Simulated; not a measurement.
# WS2: what the fields show

```
CELL_PARAMETERS angstrom
3.15720 0.00000 0.00000
-1.57860 2.73422 0.00000
0.00000 0.00000 18.11792
ATOMIC_POSITIONS crystal
W 0.66667 0.33333 0.33268
W 0.33333 0.66667 0.66601
W 0.00000 0.00000 0.99934
S 0.66667 0.33333 0.08611
S 0.33333 0.66667 0.41944
S 0.00000 0.00000 0.75278
S 0.33333 0.66667 0.24584
S 0.00000 0.00000 0.57918
S 0.66667 0.33333 0.91251
```

Space group R3m.

Computed with DFT PBE+D3(BJ), scalar-relativistic, plane waves, PAW.

The density is the valence pseudo-density of a PAW calculation; it isn't the true density close to the nuclei.

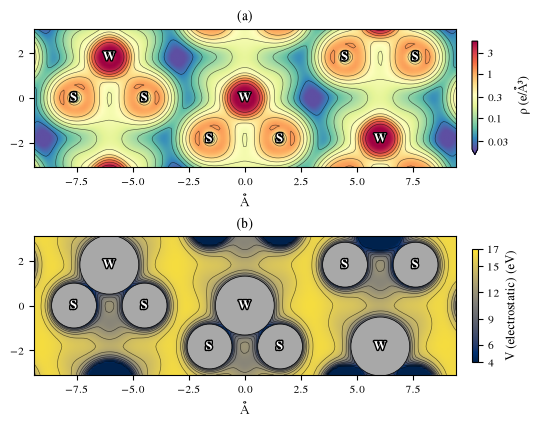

Figure 1. (a) valence pseudo-density; (b) electrostatic potential (local pseudopotential plus Hartree) felt by an electron on the (110) plane of the conventional cell. Grey discs cover the atomic cores in the potential map.

Question: Read the bonding off the picture.

Answer:
- Atoms in the plane: W and S.
- W–S (2.41 Å): the density is about 0.63 e/Å³ at the midpoint.
- Between the atoms the lowest density in this plane is 0.02 e/Å³.
- Outside the cores the potential energy rises away from the atoms and is highest about 2.3 Å from the nearest atoms; its zero is arbitrary.

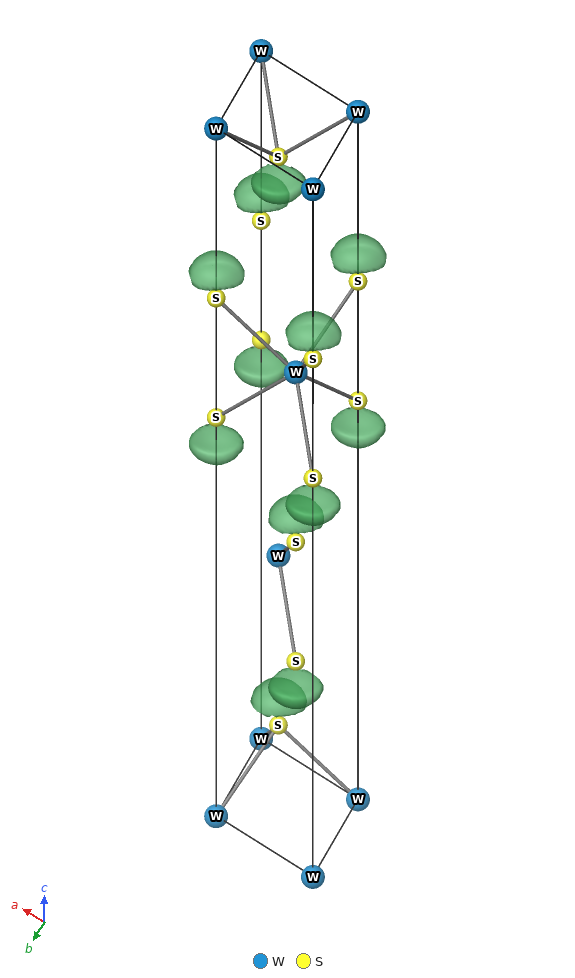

Figure 2. Isosurface of the ELF at 0.9 (green), seen at an oblique angle. Core shells and regions of very low density are left out. Sticks mark near contacts.

Question: What do the ELF domains correspond to?

Answer: The ELF exceeds this value in six lobes on S, pointing away from the bonds (lone pairs), counted in one cell of 9 atoms. Regions shared between cells count once.


W–S (2.41 Å): the ELF peaks at about 0.85 in the valence shell of S, 0.8 Å from its nucleus, and is about 0.50 at the midpoint.

Question: Metal or insulator at this level of theory?

Answer: It is gapped, with a Kohn–Sham gap of 0.90 eV at the computed k-points, an upper bound to the gap of this method.
